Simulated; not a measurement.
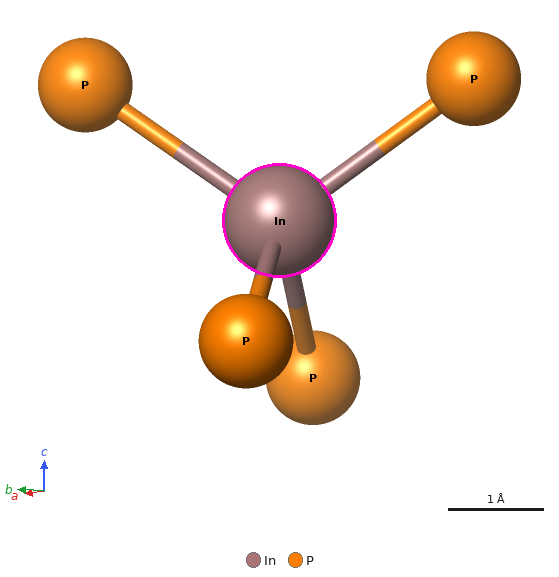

Perfect InP. The picture is a ball-and-stick view of the atoms within 3.3 Å of one point, seen from a free direction.

The calculation used DFT, PBE, plane-wave PAW, default files, scalar-relativistic, frozen cores. Settings: plane-wave cutoff 420 eV; k-point mesh 3 × 3 × 3; occupations fermi dirac; smearing width 0.01 eV; no spin polarisation. A uniform background neutralises the charged cell. The axes drawn are those of the host's conventional cell.

An indium atom is replaced by beryllium at the ringed place, in charge state −1. The supercell has 54 sites, and the atoms are relaxed at the host's cell.

**How do the neighbours respond?**

In the host the In atom has 4 P at 2.54 Å; the Be atom ends with 4 P at 2.24 Å. Of the host's atoms, a phosphorus atom moves furthest from its site, by 0.30 Å. Relaxing the atoms from the host's sites lowers the energy by 1.23 eV.

The relaxed defect, seen from the same direction:

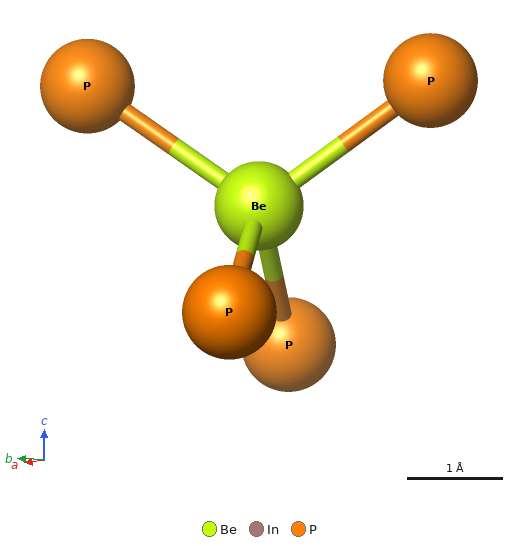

Limits of the set-up: the cell is charged, on a uniform background, and energies carry no finite-size correction.

Timing: the run behind this (54 atoms in its input) took 91 s (wall time) on 4 threads of AMD EPYC 9R45 (Zen 5), with a peak memory of 6.3 GiB. The command was `dft run input.yaml --threads 4 --pin off --max-ram 8192MiB --backend cpu --events-out ev --progress --plain --runs-dir out`. The machine was shared with other jobs. The program was a development build.
